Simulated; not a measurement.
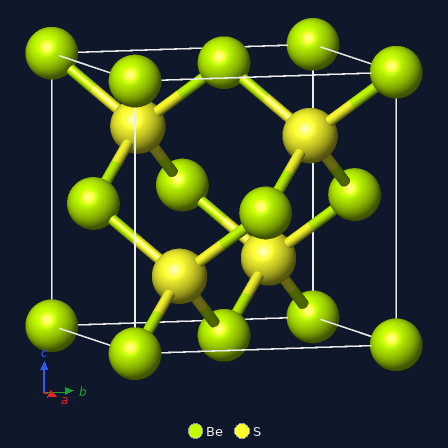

System: BeS, space group F-43m (No. 216). The picture shows the conventional cell.

Structure:
```
Be S
1.0
     0.00000    2.43792    2.43792
     2.43792    0.00000    2.43792
     2.43792    2.43792    0.00000
Be S
1 1
Direct
  0.00000 0.00000 0.00000
  0.25000 0.25000 0.25000
```

Method: third-order Birch-Murnaghan fit to density functional energies at scaled volumes of the given relaxed cell, shape and atoms relaxed at each volume (as far as symmetry leaves them free); energies count from the fitted minimum; plane waves with PAW datasets, Γ-centred k mesh. Level: PBE, no spin polarisation.

- wave cutoff: 420 eV
- k mesh: 8×8×8
- occupations: Gaussian
- smearing width: 0.02 eV

What does the calculation give for the energy above the minimum and pressure against volume? The volume takes the values 12.751, 13.186, 13.620, 14.055, 14.490, 14.924, 15.359, 15.939 Å³/atom.

A third-order Birch–Murnaghan fit gives V0 = 14.49 Å³/atom, B0 = 92.9 GPa and B′ = 3.8. The energy above the minimum is 74.3 meV/atom at volume 12.751 Å³/atom and 35.9 meV/atom at 15.939 Å³/atom; the lowest computed point is at volume 14.490 Å³/atom (0.0 meV/atom). The pressure falls from 15.14 GPa at volume 12.751 Å³/atom to −7.38 GPa at 15.939 Å³/atom, and changes sign near 14.49 Å³/atom.

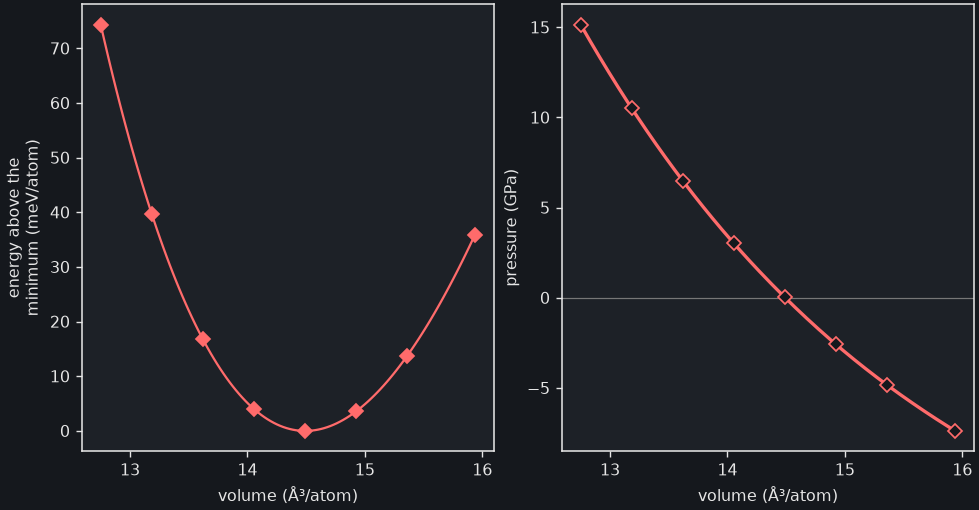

Wall time of the runs with 2 atoms in the input, where recorded: PBE single point (7 runs), 0.74 to 0.94 s each; PBE cell relaxation, 3.4 s. They ran on one thread of Intel Xeon Platinum 8488C (Sapphire Rapids). The times give a sense of scale, and aren't a controlled comparison. The hosts were shared with other jobs. The program was a development build.
